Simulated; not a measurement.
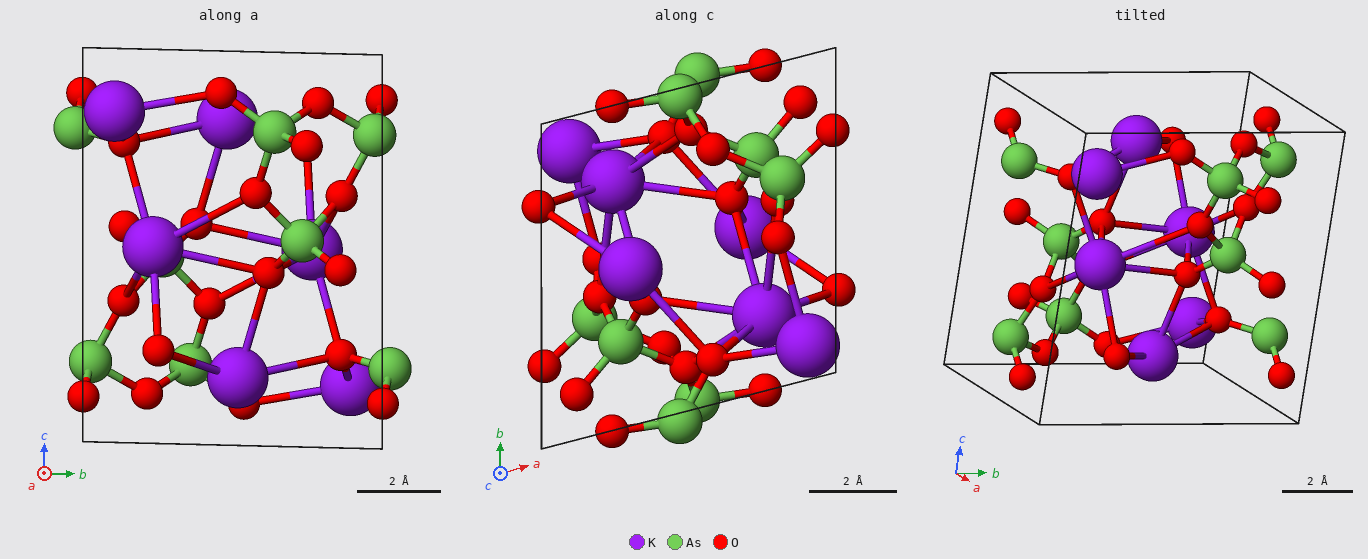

The figure gives a ball-and-stick picture of the atoms, viewed along the a axis, along the c axis and slightly off an axis. One conventional unit cell is outlined, and atoms on its boundary appear in each equivalent place.

The bonds drawn are As–O up to 2.15 Å, K–O up to 3.47 Å (cut-off distances).

The composition is KAsO₃.

> What does the coordination shell of As look like?

Each As has four O in a distorted tetrahedral arrangement at about 1.6 to 1.8 Å.

> How far does the bonding extend?

With all bonds counted the structure is a three-dimensional framework. Leaving out the bonds to K, what remains is separate As3O9 groups.

The cell started as a measured structure from the Crystallography Open Database. Earlier steps of the study may have refined or changed the cell and positions. The program was used for an electronic-structure calculation on it.

At this level of theory the cell isn't at rest (compressed, at 7 GPa and force components up to 1.5 eV/Å), so its distances can differ from those at equilibrium, the more so the softer the solid.

Timing: the run behind this (30 atoms in its input) took 60 s of wall time on one thread of Intel Xeon Platinum 8375C (Ice Lake). Command: `dft run input.yaml --threads 1 --pin off --max-ram 3072MiB --backend cpu --events-out ev --progress --plain --runs-dir out`. The host was shared with other jobs. The program was a development build.
